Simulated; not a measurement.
System: SnSe.

The calculation's input:

```
crystal:
  lattice:
    - [0.0, 3.01, 3.01]
    - [3.01, 0.0, 3.01]
    - [3.01, 3.01, 0.0]
  atoms:
    - { symbol: Sn, position: [0.0, 0.0, -0.0234919196] }
    - { symbol: Se, position: [0.5, 0.5, 0.5] }
basis:
  ecutwfc: 500
kpoints:
  mp_grid: { grid: [10, 10, 10] }
hamiltonian:
  xc: r2scan
scf:
  occupations: { method: gaussian, width: 0.05 }
output:
  forces: true
  stress: true
  eigenvalues: true
  write_density: true
  write_potential: true
  elf: true
  volumetric_format: npy
```

Command:

```sh
dft run input.yaml --threads 1 --pin off --max-ram 2560MiB --backend cpu --events-out ev --progress --plain --runs-dir out
```

Below, planes, directions and counts refer to the conventional cell (a = 4.26 Å, b = 6.02 Å, c = 4.26 Å, α = 90.00°, β = 90.00°, γ = 90.00°).

Space group Imm2; changed on purpose from its base cell (atom 1 (Sn) moved by (-0.100, +0.000) A along [1 1 0] and z).

The calculation used DFT r2SCAN, scalar-relativistic, plane waves, PAW.

Predict the valence pseudo-density and electron localisation function between the atoms.

Sn–Se (2.94 Å): the density is about 0.26 e/Å³ at the midpoint; the ELF is about 0.45 at the midpoint and 0.30 at its lowest between the atoms.
Sn–Se (3.08 Å): the density is about 0.2 e/Å³ at the midpoint; the ELF is about 0.35 at the midpoint.

Does the calculation give a band gap?

It is gapped, with a Kohn–Sham gap of 0.42 eV at the computed k-points (the band edges may lie off the mesh, which would make the gap smaller).

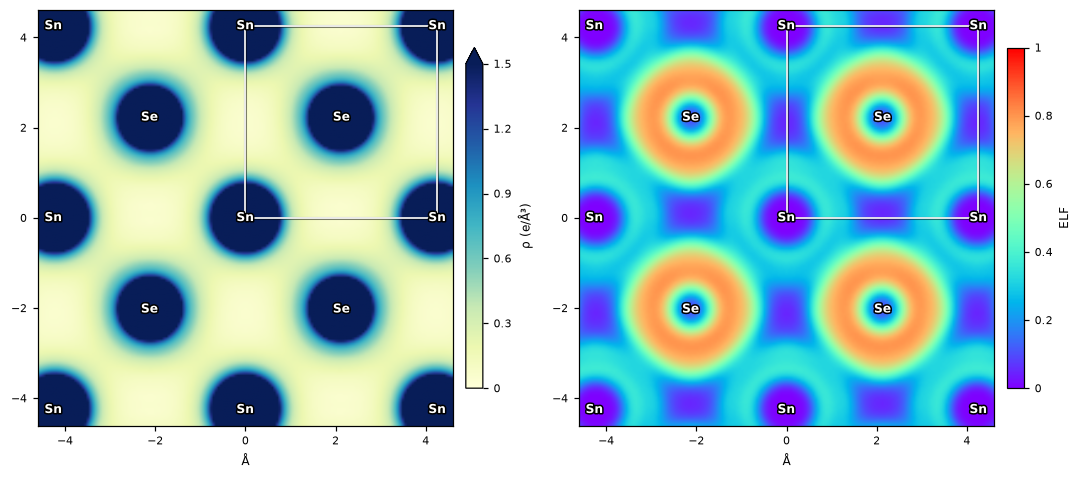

Computed valence pseudo-density and electron localisation function on the (010) plane of the conventional cell, in this order. 

The density is the valence pseudo-density of a PAW calculation; it isn't the true density close to the nuclei.

The r2SCAN single point behind this (2 atoms in its input) took 48 s on one thread of AMD EPYC 7R43 (Zen 3), with a peak memory of 0.7 GiB. The host was shared with other jobs. The program was a development build.
